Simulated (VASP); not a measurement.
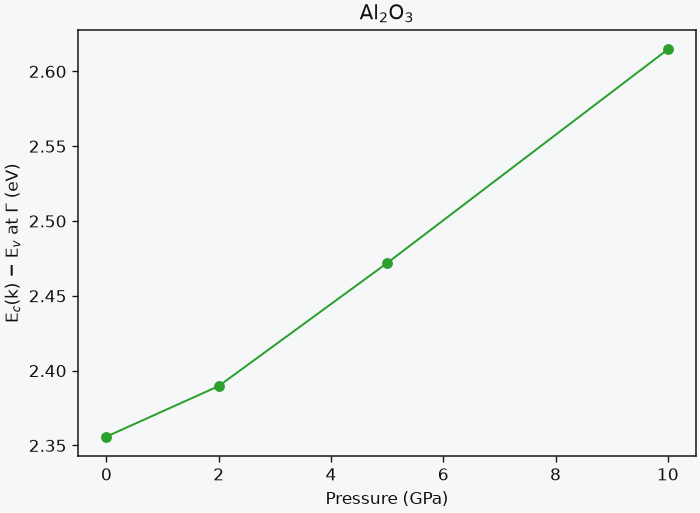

Lowest conduction level at Γ, counted from the valence-band top at Γ.

System: Al2O3, space group P-3m1 (No. 164), 5 atoms in the cell. Cell and atoms are relaxed at each pressure; at 0 GPa, a = 3.011 Å, c = 8.079 Å (hexagonal axes). Method: PBE, VASP PAW PBE potentials, release 64 (Al, O), no spin polarisation, no spin-orbit coupling, 7×7×3 k mesh, 600 eV cutoff, Fermi-Dirac smearing of 0.05 eV (VASP).

How does this level move from 0 GPa to 10 GPa?

Answer. Γ rises by 0.25 eV.

What is the pressure coefficient?

Answer. A straight line through the points has a slope of +26 at Γ (meV per GPa).

The values:
| pressure | Γ (eV) | volume (Å³/atom) |
| --- | --- | --- |
| 0 GPa | 2.36 | 12.69 |
| 2 GPa | 2.39 | 11.63 |
| 5 GPa | 2.47 | 11.06 |
| 10 GPa | 2.61 | 10.53 |

LDA, GGA and most meta-GGA functionals understate gaps. The usual form of Al2O3 is corundum. The mesh misses K and H, where a smaller gap can lie.

Cost: 4 timed runs behind this (PBE cell relaxation; inputs of 5 atoms) took 3.5 to 4.3 min of wall time each, on one MPI rank of Intel Xeon Platinum 8488C (Sapphire Rapids). Launch command: `mpirun -np 1 vasp_std > vasp.out`. The hosts were shared, so the times are rough.
